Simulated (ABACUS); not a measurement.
**Energy of BaO2 along an even scaling of the cell**

System: BaO2 (I4/mmm, 3 atoms in the cell).
Method: Kohn-Sham DFT of a periodic cell, PBEsol, PseudoDojo NC SR 0.4.1 PBEsol standard, no spin polarisation (ABACUS 3.10.1).

The 7 runs differ only in the geometry, by an even scaling of the cell at fixed fractional positions. The structure derives from an entry of the Crystallography Open Database.

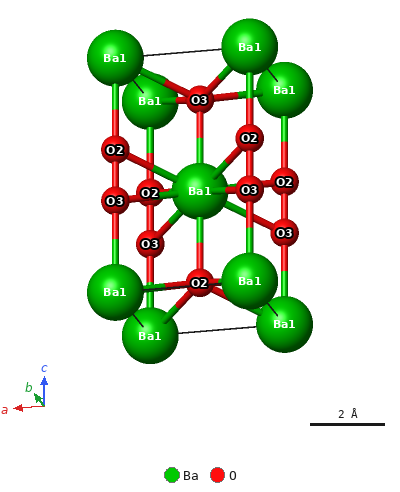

Figure 1. The structure of run 4 (ball-and-stick view of the cell 2 times as large as that of the calculation, set on its symmetry axes, seen at an oblique angle; atoms are numbered from 1 in the order of the input). An atom can appear more than once, as a periodic image.

**The input of run 4**
```
INPUT_PARAMETERS
suffix              BaO2
calculation         scf
basis_type          pw
pseudo_dir          ./
symmetry            1
dft_functional      pbesol
ecutwfc             84
pseudo_rcut         7
nspin               1
nbands              15
ks_solver           dav
smearing_method     fd
smearing_sigma      0.00367493
scf_thr             1e-08
scf_nmax            100
mixing_type         broyden
mixing_beta         0.7
cal_force           1
cal_stress          1
kpar                4
```

**File STRU of run 4**
```
ATOMIC_SPECIES
Ba 137.3270 Ba.upf
O 15.9990 O.upf

LATTICE_CONSTANT
1.8897261246

LATTICE_VECTORS
-1.9008000000 1.9008000000 3.3893000000
1.9008000000 -1.9008000000 3.3893000000
1.9008000000 1.9008000000 -3.3893000000

ATOMIC_POSITIONS
Direct

Ba
0.0
1
0.0000000000 0.0000000000 0.0000000000 1 1 1

O
0.0
2
0.6093000000 0.6093000000 0.0000000000 1 1 1
0.3907000000 0.3907000000 0.0000000000 1 1 1
```

**File KPT of run 4**
```
K_POINTS
0
Gamma
10 10 10 0 0 0
```

Command:
```bash
OMP_NUM_THREADS=1 mpirun -np 4 abacus > log
```

Run 3 differs from it as follows:
```diff
--1.9008000000 1.9008000000 3.3893000000
-1.9008000000 -1.9008000000 3.3893000000
-1.9008000000 1.9008000000 -3.3893000000
+-1.8880425686 1.8880425686 3.3665523347
+1.8880425686 -1.8880425686 3.3665523347
+1.8880425686 1.8880425686 -3.3665523347
```

**Results, with one run withheld**

```tsv
run	volume per atom (Å³)	free energy per atom, from the lowest run given (meV)	pressure (GPa)	gap on the mesh (eV)
1	15.348	12.36	5.24	1.92
2	15.674	3.98	2.95	1.97
3	16.001	?	?	?
4	16.328	0.00	−0.92	2.04
5	16.654	3.50	−2.55	2.08
6	16.981	10.15	−4.01	2.11
7	17.307	19.61	−5.31	2.14
```

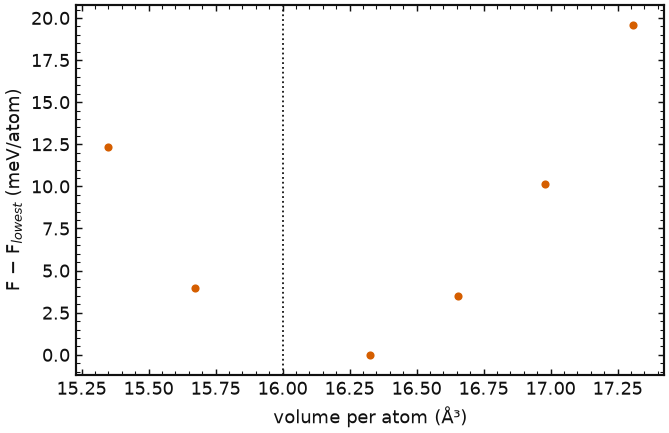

Figure 2. Free energy per atom of the runs given; the dotted line marks run 3.

What should run 3 give?

A cubic polynomial in V^(−2/3) (the Birch–Murnaghan form), fitted to the 6 runs given, misses them by at most 0.01 meV per atom. With x = V^(−2/3) − 0.15519 Å⁻², it reads F = 0.17084 − 1029.1 x + 4.1661e+05 x² + 8.0791e+05 x³ (meV per atom). At run 3 it gives 0.01 meV per atom, and the run itself gives 0.02. The slope of the fit gives a pressure −dF/dV of 0.94 GPa there, and the run prints 0.91 GPa. The fit has its minimum at 16.164 Å³ per atom, where V d²F/dV² gives 90.5 GPa. Cell shape and fractional positions are held, so this is the stiffness under even scaling; the relaxed bulk modulus wasn't computed. The gap on the mesh goes, without turning, from 1.92 eV in run 1 to 2.14 eV in run 7; run 3 has 2.01 eV. These are gaps of this functional on this mesh, which can miss the band edges; they aren't the measured gap.

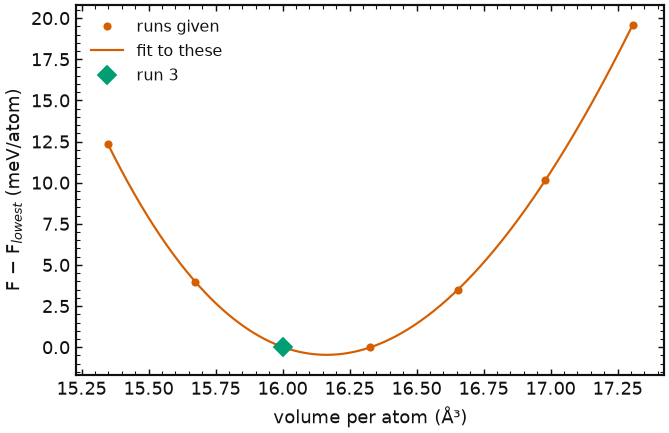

Figure 3. The fit and the withheld run.

**Some lines of the output (run 3)**
```
[...]
                             Volume (A^3) = 48.003
 E_Fermi        0.6747853141         9.1809251983
 E_Fermi        0.7762148861         10.5609453237
 E_Fermi        0.7194333007         9.7883922205
 E_Fermi        0.7405258346         10.0753708671
 E_Fermi        0.7385772866         10.0488595110
 E_Fermi        0.7389655010         10.0541414394
 E_Fermi        0.7389422458         10.0538250363
 E_KS(sigma->0) -122.2260133843      -1662.9702258507
 E_Fermi        0.7389529438         10.0539705899
 final etot is -1662.9702259 eV
 EFERMI = 10.05397059 eV
 TOTAL-PRESSURE: 9.059010 KBAR
 !FINAL_ETOT_IS -1662.9702258507195438 eV
```

Cost: 7 timed runs behind this (PBEsol equation of state; inputs of 3 atoms) took 19 to 25 s of wall time each (median 20 s), on 4 MPI ranks of Intel Xeon 6975P-C (Granite Rapids). The hosts were shared with other jobs, which can slow a run.
